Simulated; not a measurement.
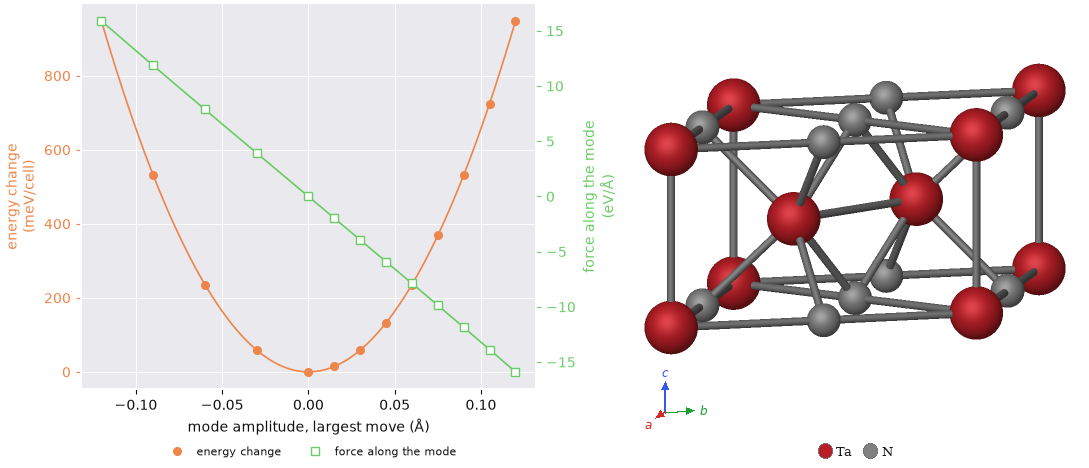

The picture above shows the energy change and force along the mode against mode amplitude for TaN, space group P6/mmm (No. 191). The cell is drawn beside the plot.

Structure:
```yaml
crystal:
  lattice:
    - [5.20509, 0.00000, 0.00000]
    - [-2.60254, 4.50774, 0.00000]
    - [0.00000, 0.00000, 2.90359]
  atoms:
    - { symbol: Ta, position: [0.00000, 0.00000, 0.00000] }
    - { symbol: Ta, position: [0.33333, 0.66667, 0.50000] }
    - { symbol: Ta, position: [0.66667, 0.33333, 0.50000] }
    - { symbol: N, position: [0.50000, 0.00000, 0.00000] }
    - { symbol: N, position: [0.50000, 0.50000, 0.00000] }
    - { symbol: N, position: [0.00000, 0.50000, 0.00000] }
```

Displacement pattern for amplitude 1 (x, y, z for each atom, in the order of the cell):
| atom | x | y | z |
| --- | --- | --- | --- |
| Ta1 | 0.00 | 0.00 | 0.00 |
| Ta2 | 0.00 | 0.00 | 0.00 |
| Ta3 | 0.00 | 0.00 | 0.00 |
| N4 | 0.00 | 1.00 | 0.00 |
| N5 | 0.87 | −0.50 | 0.00 |
| N6 | −0.87 | −0.50 | 0.00 |

Method: a normal mode of the cell frozen into a crystal at growing amplitude, by plane-wave density functional theory with PAW datasets, free energies less that of the undisturbed cell; scalar-relativistic. Level: PBEsol, no spin polarisation.

```csv
setting,value
wave cutoff,420 eV
k mesh,12×12×16
occupations,Gaussian
smearing width,0.15 eV
k shift,"(0, 0, 0) (mesh steps)"
start,relaxed
```

The points at mode amplitude −0.09, −0.03, 0.06 and 0.12 follow from computed ones by symmetry.

Question: Does the undistorted structure sit at the bottom of the curve?

Answer: Yes: the energy rises on both sides of the starting structure, which is therefore a minimum along this path.

Question: How does the force along the mode vary with mode amplitude?

Answer: It falls from 15.9 eV/Å at mode amplitude −0.120 Å to −15.9 eV/Å at 0.120 Å, and changes sign near 0.000 Å.

The computed values:

```tsv
mode amplitude, largest move (Å)	energy change (meV/cell)	force along the mode (eV/Å)
-0.120	948.0	15.9
-0.090	531.9	11.9
-0.060	236.0	7.9
-0.030	58.9	3.9
0.000	0.0	0.0
0.015	14.7	-2.0
0.030	58.9	-3.9
0.045	132.6	-5.9
0.060	236.0	-7.9
0.075	369.0	-9.9
0.090	531.9	-11.9
0.105	724.9	-13.9
0.120	948.0	-15.9
```

Time and hardware: 9 of the runs behind this (PBEsol single point; inputs of 6 atoms) took 18 to 38 s of wall time each (median 27 s), on 2 threads of Intel Xeon at 2.5 GHz (Skylake/Cascade Lake). Launch command: `dft run input.yaml --threads 2 --pin off --max-ram 5120MiB --backend cpu --events-out ev --progress --plain --runs-dir out`. The hosts were shared with other jobs. The program was a development build.
